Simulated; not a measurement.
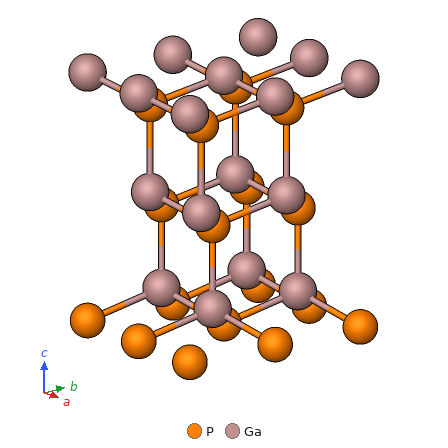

System: CO on a slab of content GaP. The picture shows the clean slab (repeated in the plane, vacuum cut away).

Starting cell:
```yaml
crystal:
  lattice:
    - [7.70160, 0.00000, 0.00000]
    - [-3.85080, 6.66980, 0.00000]
    - [0.00000, 0.00000, 24.07430]
  atoms:
    - { symbol: P, position: [0.50000, 0.00000, 0.35307] }
    - { symbol: P, position: [0.50000, 0.50000, 0.35307] }
    - { symbol: P, position: [0.00000, 0.00000, 0.35307] }
    - { symbol: P, position: [0.00000, 0.50000, 0.35307] }
    - { symbol: Ga, position: [0.16667, 0.83333, 0.38572] }
    - { symbol: Ga, position: [0.16667, 0.33333, 0.38572] }
    - { symbol: Ga, position: [0.66667, 0.83333, 0.38572] }
    - { symbol: Ga, position: [0.66667, 0.33333, 0.38572] }
    - { symbol: P, position: [0.66667, 0.83333, 0.48367] }
    - { symbol: P, position: [0.66667, 0.33333, 0.48367] }
    - { symbol: P, position: [0.16667, 0.83333, 0.48367] }
    - { symbol: P, position: [0.16667, 0.33333, 0.48367] }
    - { symbol: Ga, position: [0.33333, 0.66667, 0.51368] }
    - { symbol: Ga, position: [0.33333, 0.16667, 0.51368] }
    - { symbol: Ga, position: [0.83333, 0.66667, 0.51368] }
    - { symbol: Ga, position: [0.83333, 0.16667, 0.51368] }
    - { symbol: P, position: [0.83333, 0.66667, 0.61669] }
    - { symbol: P, position: [0.83333, 0.16667, 0.61669] }
    - { symbol: P, position: [0.33333, 0.66667, 0.61669] }
    - { symbol: P, position: [0.33333, 0.16667, 0.61669] }
    - { symbol: Ga, position: [0.50000, 0.50000, 0.64483] }
    - { symbol: Ga, position: [0.50000, 0.00000, 0.64483] }
    - { symbol: Ga, position: [0.00000, 0.50000, 0.64483] }
    - { symbol: Ga, position: [0.00000, 0.00000, 0.64483] }
```

One of the inputs:
```
crystal:
  lattice:
    - [7.7015734665, 0.0, 0.0]
    - [-3.8507867332, 6.6697582711, 0.0]
    - [0.0, 0.0, 27.2243469535]
  atoms:
    - { symbol: P, position: [0.5, 0.0, 0.3122205287] }
    - { symbol: P, position: [0.5, 0.5, 0.3122205287] }
    - { symbol: P, position: [0.0, 0.0, 0.3122205287] }
    - { symbol: P, position: [0.0, 0.5, 0.3122205287] }
    - { symbol: Ga, position: [0.1666666667, 0.8333333333, 0.3410931607] }
    - { symbol: Ga, position: [0.1666666667, 0.3333333333, 0.3410931607] }
    - { symbol: Ga, position: [0.6666666667, 0.8333333333, 0.3410931607] }
    - { symbol: Ga, position: [0.6666666667, 0.3333333333, 0.3410931607] }
    - { symbol: P, position: [0.6666666667, 0.8333333333, 0.4277110566] }
    - { symbol: P, position: [0.6666666667, 0.3333333333, 0.4277110566] }
    - { symbol: P, position: [0.1666666667, 0.8333333333, 0.4277110566] }
    - { symbol: P, position: [0.1666666667, 0.3333333333, 0.4277110566] }
    - { symbol: Ga, position: [0.3333333333, 0.6666666667, 0.4542487424] }
    - { symbol: Ga, position: [0.3333333333, 0.1666666667, 0.4542487424] }
    - { symbol: Ga, position: [0.8333333333, 0.6666666667, 0.4542487424] }
    - { symbol: Ga, position: [0.8333333333, 0.1666666667, 0.4542487424] }
    - { symbol: P, position: [0.8333333333, 0.6666666667, 0.5453371216] }
    - { symbol: P, position: [0.8333333333, 0.1666666667, 0.5453371216] }
    - { symbol: P, position: [0.3333333333, 0.6666666667, 0.5453371216] }
    - { symbol: P, position: [0.3333333333, 0.1666666667, 0.5453371216] }
    - { symbol: Ga, position: [0.5, 0.5, 0.5702176649] }
    - { symbol: Ga, position: [0.5, 0.0, 0.5702176649] }
    - { symbol: Ga, position: [0.0, 0.5, 0.5702176649] }
    - { symbol: Ga, position: [0.0, 0.0, 0.5702176649] }
    - { symbol: C, position: [0.5, 0.5, 0.6451505918] }
    - { symbol: O, position: [0.5, 0.5, 0.6873921928] }
basis:
  ecutwfc: 420
kpoints:
  mp_grid: { grid: [6, 6, 1] }
hamiltonian:
  xc: pbe
  dispersion: d3bj
scf:
  occupations: { method: gaussian, width: 0.05 }
output:
  forces: true
  eigenvalues: true
  write_density: true
  write_potential: true
  elf: true
  volumetric_format: npy
relax:
  adjacent_minimum: "off"
  f_tol: 0.03
  max_steps: 70
  constraints: [{ sites: [0, 1, 2, 3, 4, 5, 6, 7, 8, 9, 10, 11] }]
efield:
  axis: 3
  dipole_correction: true
  ramp_width: 0.04
```

Command:
```bash
dft run input.yaml --threads 4 --pin off --max-ram 10240MiB --backend cpu --events-out ev --progress --plain --runs-dir out
```

Method: adsorption at several starting sites on a slab cut from the named crystal, one adsorbate a surface cell, the lower planes held, the adsorption energy counts from the clean slab and the free, spin-polarised adsorbate, negative where bound, plane waves with PAW datasets, Γ-centred k mesh. Level: PBE with D3(BJ), no spin polarisation.

- crystal formula: GaP
- crystal space group number: 216
- Miller index h: 1
- Miller index k: 1
- Miller index l: 1
- top plane: Ga
- bottom plane: P
- planes: 6
- surface cell: (2, 2)
- slab thickness as cut: 7.07 Å
- vacuum: 17 Å
- surface area: 51.37 Å²
- wave cutoff: 420 eV
- k mesh: 6×6×1
- occupations: Gaussian
- smearing width: 0.05 eV
- boundary: dipole corrected
- adsorbate: CO

Sites are named by a rule of distances and placed in fractions of the cell vectors a and b; the slab's top layers relax too; key: 1 = top site at (0.50, 0.50); 2 = hollow site at (0.17, 0.33).

What does the calculation give for the adsorption energy of each starting site?

Among these starts the lowest is no. 2, at −0.532 eV; no. 1 is 0.066 eV higher.

```csv
starting site,adsorption energy (eV),height over highest slab atom (Å),dipole change (e Å)
no. 1,-0.466,1.852,-0.005
no. 2,-0.532,1.771,-0.221
```

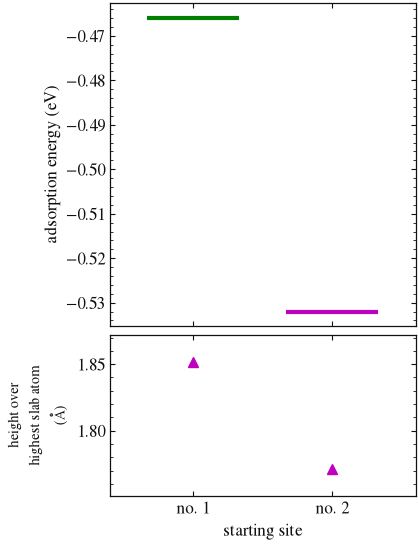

Keep in mind: xc potential rough in thin density.

Time and hardware: 3 timed runs behind this (PBE+D3(BJ) relaxation; inputs of 24 to 26 atoms) needed 1.9 to 12 min of wall time each, on 4 threads of Intel Xeon Platinum 8259CL (Skylake/Cascade Lake). The hosts were shared, and the program was a development build.
